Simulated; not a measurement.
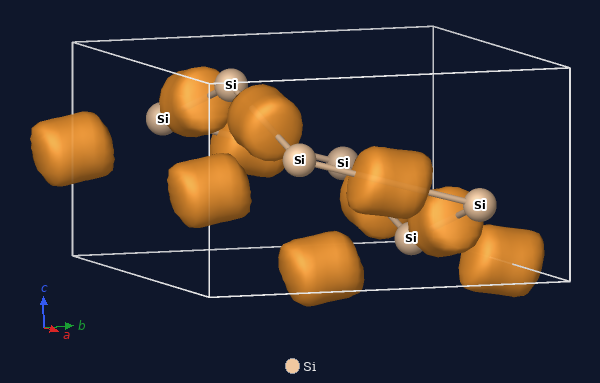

Si. Isosurface of the ELF at 0.8 (orange), seen slightly off an axis. Core shells and regions of very low density are left out. Sticks mark near contacts.

Space group Imma; a cell that goes back to a database of computed crystals (as listed there, or changed since), not necessarily the ambient phase.

These are results of DFT r2SCAN, scalar-relativistic, plane waves, PAW, not measurements.

Core electrons are frozen (PAW), and the valence fields are smoothed inside the atomic spheres.

Input

```
crystal:
  lattice:
    - [-2.3929874862, 2.4007809157, 1.319950985]
    - [2.3954992343, -2.4094321877, 1.3402211233]
    - [2.3820314375, 2.3984761391, -1.3356602177]
  atoms:
    - { symbol: Si, position: [0.2500952234, 0.7502469541, 0.4945762504] }
    - { symbol: Si, position: [0.4999047766, 0.4997530459, 0.0054237496] }
basis:
  ecutwfc: 500
kpoints:
  mp_grid: { grid: [14, 14, 14] }
hamiltonian:
  xc: r2scan
scf:
  occupations: { method: gaussian, width: 0.15 }
output:
  forces: true
  stress: true
  eigenvalues: true
  write_density: true
  write_potential: true
  elf: true
  volumetric_format: npy
relax:
  adjacent_minimum: "off"
  f_tol: 0.01
  max_steps: 80
  cell: { stress_tol: 0.1 }
```

Command:

```sh
dft run input.yaml --threads 2 --pin off --max-ram 5120MiB --backend cpu --events-out ev --progress --plain --runs-dir out
```

Below, planes, directions and counts refer to the conventional cell (a = 4.78 Å, b = 4.79 Å, c = 2.67 Å, α = 90.00°, β = 90.00°, γ = 90.00°).

The fields are those of the run's last geometry, not of the input's.

Q: Describe the localisation domains.

A: The ELF exceeds this value in eight regions between bonded Si–Si atoms, counted in one cell of 4 atoms. Regions shared between cells count once. Along the contacts the grid gives the following. Si–Si (2.48 Å): the ELF peaks at about 0.90 between the atoms.

Q: Metal or insulator at this level of theory?

A: It is metallic or semimetallic at this level of theory: no gap opens.

Cost: the r2SCAN cell relaxation behind this (2 atoms in its input) needed 1.7 min on 2 threads of Intel Xeon Platinum 8488C (Sapphire Rapids), with a peak memory of 0.98 GiB. The host was shared, and the program was a development build.
